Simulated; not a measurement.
# Energy of ZrN along a strain of the cell

System: ZrN (Immm, 2 atoms in the cell).
Method: DFT PBE, scalar-relativistic, plane waves, PAW, no spin polarisation.

The 7 runs differ only in the geometry, by a strain of the cell at fixed fractional positions. Against run 4, the strain is εxx = −0.01 η, εxy = η and εyy = −0.01 η. The structure derives from an entry of the Crystallography Open Database.

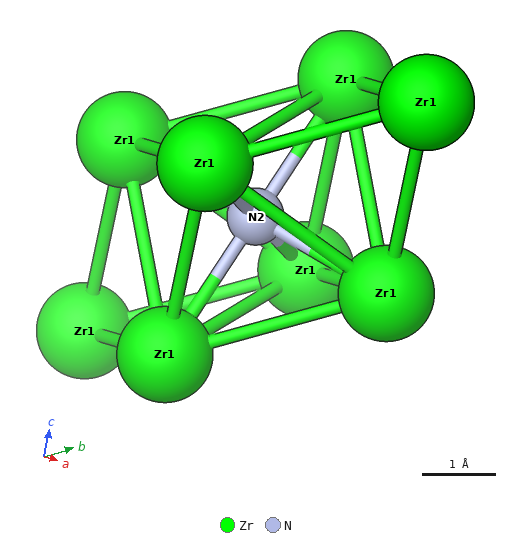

Figure 1. The structure of run 4 (ball-and-stick view of the reduced cell, seen slightly off an axis; atoms are numbered from 1 in the order of the input).

**Input of run 4**
```yaml
crystal:
  lattice:
    - [0.0258449161, 2.2973258793, 2.2973258793]
    - [2.2973258793, 0.0258449161, 2.2973258793]
    - [2.3231707954, 2.3231707954, 0.0]
  atoms:
    - { symbol: Zr, position: [0.0, 0.0, 0.0] }
    - { symbol: "N", position: [0.5, 0.5, 0.5] }
basis:
  ecutwfc: 420
kpoints:
  mp_grid: { grid: [22, 22, 22] }
hamiltonian:
  xc: pbe
scf:
  occupations: { method: gaussian, width: 0.15 }
output:
  forces: true
  stress: true
  eigenvalues: true
```

Command:
```bash
dft run input.yaml --threads 1 --pin off --max-ram 2560MiB --backend cpu --events-out ev --progress --plain --runs-dir out
```

Run 6 differs from it as follows:
```diff
-    - [0.0258449161, 2.2973258793, 2.2973258793]
-    - [2.2973258793, 0.0258449161, 2.2973258793]
-    - [2.3231707954, 2.3231707954, 0.0]
+    - [0.0516898323, 2.2973258793, 2.2973258793]
+    - [2.2973258793, 0.0516898323, 2.2973258793]
+    - [2.3490157116, 2.3490157116, 0.0]
```

**Results, with one run withheld**

```tsv
run	strain parameter η (%)	free energy per atom, from the lowest run given (meV)	pressure (GPa)
1	−4.1255	15.43	0.23
2	−2.6253	3.09	0.07
3	−0.3750	0.00	0.03
4	0.0000	1.29	0.04
5	0.7501	5.40	0.10
6	1.1251	?	?
7	1.5002	11.57	0.18
```

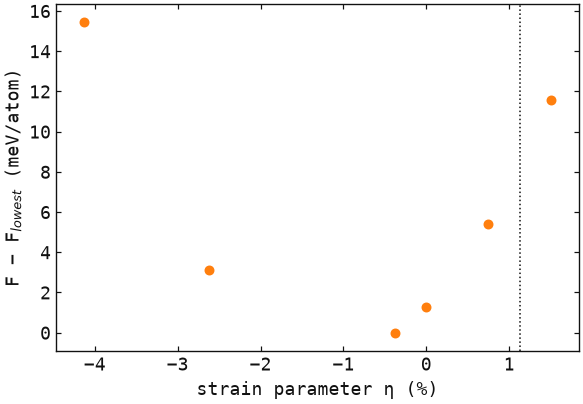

Figure 2. Free energy per atom of the runs given; the dotted line marks run 6.

Estimate the energy of run 6 from the others.

A cubic polynomial in the coordinate, fitted to the 6 runs given, misses them by under 0.01 meV per atom. With x = η + 0.8126, it reads F = −0.84696 + 1.1413 x + 1.8278 x² + 5.7737e-05 x³ (meV per atom). At run 6 it gives 8.23 meV per atom, and the run itself gives 8.23. The fit has its minimum at η = −1.1248 %.

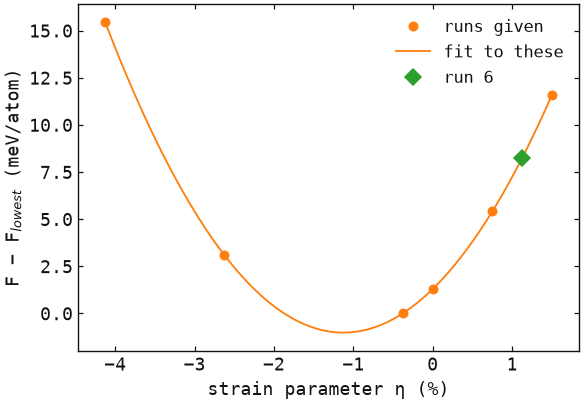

Figure 3. The fit and the withheld run.

**Output, shortened to warnings, some set-up lines, iterations and results (run 6)**
```
Basis set: ecut = 420 eV, 495 PW (Γ), exchange–correlation on 48×48×48 points (8 copies of the dense FFT grid, shifted against one another)
Symmetry: 8 space group operations
k-points: 1530 of 10648
Initial density: superposition of atomic densities (neutral atoms: chi_scale 0, normalization atom), corrected by the library's trained network
[...]
SCF iter   1: F=—  HF=-4571.296375 eV  |F-HF|=—  |Δ(HF+E_count)|=         —  Δρ=1.58e-3  dr2=6.88e-4  ethr=1.77e-3  ⟨swp⟩=5.0  Hψ=95525  notcnv=0
SCF iter   2: F=—  HF=-4571.296066 eV  |F-HF|=—  |Δ(HF+E_count)|=   3.09e-4  Δρ=9.98e-4  dr2=3.03e-4  ethr=4.04e-6  ⟨swp⟩=2.6  Hψ=41949  notcnv=0
SCF iter   3: F=—  HF=-4571.296031 eV  |F-HF|=—  |Δ(HF+E_count)|=   3.48e-5  Δρ=2.82e-4  dr2=1.60e-5  ethr=1.78e-6  ⟨swp⟩=2.2  Hψ=25396  notcnv=0
SCF iter   4: F=—  HF=-4571.296020 eV  |F-HF|=—  |Δ(HF+E_count)|=   1.04e-5  Δρ=5.72e-5  dr2=5.57e-7  ethr=9.43e-8  ⟨swp⟩=2.1  Hψ=32024  notcnv=0
SCF iter   5: F=-4571.296021 eV  HF=-4571.296021 eV  |F-HF|=2.47e-9  |Δ(HF+E_count)|=   1.02e-7  Δρ=1.09e-5  dr2=1.80e-8  ethr=3.28e-9  ⟨swp⟩=2.0  Hψ=32545  notcnv=0
SCF iter   6: F=-4571.296021 eV  HF=-4571.296021 eV  |F-HF|=8.49e-10  |Δ(HF+E_count)|=   1.07e-8  Δρ=2.96e-6  dr2=1.37e-9  ethr=1.06e-10  ⟨swp⟩=2.7  Hψ=65346  notcnv=0
SCF 1 converged in 6 iterations: F = -4571.296021 eV  dr2 = 1.37e-9
SCF converged after 6 iterations
Free energy (F): -4571.296021 eV
Harris-Foulkes:  -4571.296021 eV  (|F-HF|=8.49e-10)
Internal energy: -4571.288754 eV  (E = F + TS)
E sigma→0 (E₀):  -4571.292388 eV
Entropy (-TS):   -0.007266 eV (-3.633 meV/atom)
Fermi energy:    17.571156 eV
--- Per-component energies (eV) ---
  E_band       = -27.796486
  E_kinetic    = 467.172932
  E_local      = -626.080492  (includes V_loc(G=0)·N_el)
  E_nonlocal   = 123.157644
  E_hartree    = 188.420893
  E_xc         = -224.172902
  E_vxc        = -270.619104  (∫ρ·V_xc dr)
  E_paw        = -3080.405209  (= ΣΔE_a)
  E_vpaw       = -98.268544  (= ΣTr[D̂ρ^β])
  E_aug_tail   = 0.000113  (compensation charges beyond the density's cutoff)
  E_ewald      = -1419.381733
  E_smearing   = -0.007266  (= −TS)
  E_closure    = 0.000000  (closes the sum)
  Σ components = -4571.296021   (vs F -4571.296021, Δ=0.00e0)
--- Forces (eV/Å), atoms counted from 1 ---
  atom   1  Zr     0.00000000     0.00000000     0.00000000
  atom   2  N      0.00000000     0.00000000     0.00000000
  max |Σ_I F_I| component: 1.58e-30 eV/Å
--- Stress (GPa, compression-positive) ---
        0.219738      -5.423893      -0.000000
       -5.423893       0.219738      -0.000000
       -0.000000      -0.000000      -0.029912
  P = ⅓ Tr σ = 0.1365 GPa (1.365 kbar)
```

Notes: The cell holds an odd number of electrons but the run has no spin polarisation.

Timing: 7 timed runs behind this (PBE single point; inputs of 2 atoms) took 18 to 21 s of wall time each (median 19 s), on one thread of AMD EPYC 7R13 (Zen 3). The hosts were shared, and the program was a development build.
